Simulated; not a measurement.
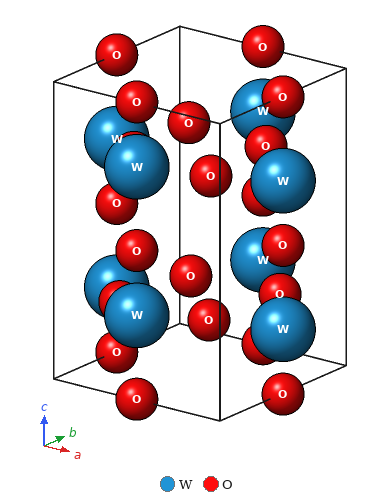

A spheres-only picture of a crystal structure, seen from a general direction. The frame is the conventional unit cell; atoms at its boundary are shown with their periodic copies.

WO$_{3}$, space group P4/ncc (No. 130), a = 5.32 Å, b = 5.32 Å, c = 8.03 Å, α = 90.00°, β = 90.00°, γ = 90.00°.

All computed values are from the program, DFT PBE, scalar-relativistic, plane waves, PAW. Settings: wavefunction cutoff 420 eV, 6×6×4 k-mesh, Gaussian smearing of 0.02 eV, no spin polarisation.

Question: Predict the gap.

Answer: A semiconductor at this level, with a gap of 0.80 eV on the k-mesh (the true edges may lie between mesh points, so the gap can be somewhat smaller).

It derives from a structure listed in the Materials Project. The structure drawn was relaxed with the program, DFT PBE, scalar-relativistic, plane waves, PAW.

The PBE cell relaxation behind this (16 atoms in its input) took 11 min on one thread of Arm Neoverse V1, with a peak memory of 0.68 GiB. The host was shared with other jobs. The program was a development build.
